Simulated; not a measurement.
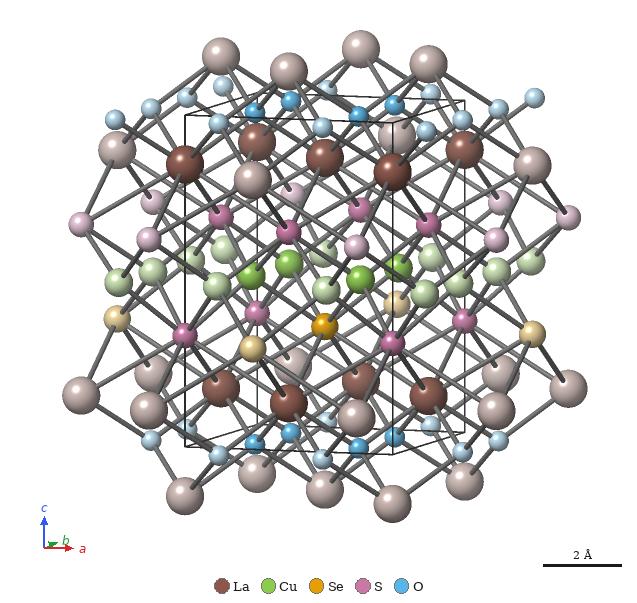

Ball-and-stick representation of a periodic structure, projected slightly off an axis. The conventional unit cell is outlined; an atom on or near a face, edge or corner is repeated at each equivalent position. Bonds that leave the box are completed with the atoms at their other ends, in fainter colours.

La4Cu4SeS3O4, space group P4mm (No. 99), a = 5.661 Å, b = 5.661 Å, c = 8.598 Å, α = 90.00°, β = 90.00°, γ = 90.00°. Its origin is a structure listed in the Materials Project. Earlier steps of the study may have refined or changed the cell and positions. It went into a calculation with the program.

This one geometry was computed with an electronic-structure code (DFT, plane waves, PAW) at five levels of theory: PBE, PBE with spin-orbit coupling, r2SCAN, HSE06 and PBE0. It was relaxed beforehand with r2SCAN.

Question: How does the band gap change with the level of theory?

Answer: PBE with spin-orbit coupling: a gap of 1.59 eV, direct; PBE: a gap of 1.60 eV, direct; r2SCAN: a gap of 1.91 eV, direct; HSE06: a gap of 2.85 eV, direct; PBE0: a gap of 3.56 eV, direct.

Question: Collect the results in a table.

Answer:
| level | cutoff (eV) | k-mesh of the run's cell | gap (eV) | pressure (GPa) |
| --- | --- | --- | --- | --- |
| PBE | 420 | 4×4×4 | 1.60 | 1.3 |
| PBE with spin-orbit coupling | 420 | 4×4×4 | 1.59 | 1.3 |
| r2SCAN | 500 | 4×4×4 | 1.91 | 0.0 |
| HSE06 | 420 | 4×4×2 | 2.85 | 0.2 |
| PBE0 | 420 | 4×4×2 | 3.56 | 0.2 |

Gaps are taken on the k-mesh or band path of each run.

Time and hardware: 5 timed runs behind this (inputs of 16 atoms) took 17 s to 3 min of wall time each (median 25 s), on one NVIDIA H100 GPU, with 2 threads of AMD EPYC 7R13 (Zen 3). For example: PBE band structure, 17 s; r2SCAN single point, 19 s; HSE06 single point, 2.7 min; PBE0 single point, 3 min. The times give a sense of scale, and aren't a controlled comparison. The hosts were shared, so the times are rough. The program was a development build.
